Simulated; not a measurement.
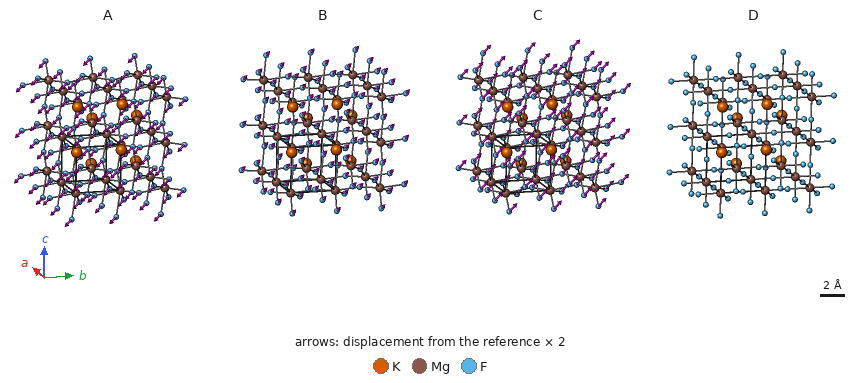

Energy scan for crystalline KMgF₃ (Pm-3m), in which the whole F sublattice is shifted rigidly, towards the nearest copy of atom 1 (K) at 2.818 Å, all else fixed. Style: ball-and-stick. Shown: the cell of the calculation, repeated 2 × 2 × 2 with one cell outlined, along the a axis, with a slight tilt. Purple arrows: displacements from the reference.

These are results of DFT PBE, scalar-relativistic, plane waves, PAW, not measurements. (plane-wave cutoff 420 eV; k-point mesh 6 × 6 × 6; occupations gaussian; smearing width 0.05 eV; no spin polarisation). Energies (free energies at the smearing named) are counted from the cell as listed in its source, which wasn't relaxed.

Q: Order these geometries by energy, lowest first.

A: Lowest first: D (the displacement 0.00 Å, 0 meV/cell), B (the displacement −0.25 Å, 310 meV/cell), A (the displacement 0.4375 Å, 1044 meV/cell), C (the displacement −0.50 Å, 1416 meV/cell). Over the whole scan: the lowest computed point lies at the displacement 0.00 Å (0 meV/cell). A fit over the points gives a curvature at zero of about 9.5 eV/Å² per cell. The well is symmetric. At the highest point the shortest interatomic distance is 1.68 Å, against 1.99 Å in the reference. The distortion takes the space group from Pm-3m to Amm2.

Timing: 9 of the runs behind this (PBE single point; inputs of 5 atoms) needed 1.6 to 6.5 s of wall time each (median 6.3 s), on one thread of Arm Neoverse V2. Launch command: `dft run input.yaml --threads 1 --pin off --max-ram 2560MiB --backend cpu --events-out ev --progress --plain --runs-dir out`. The hosts were shared with other jobs. The program was a development build.
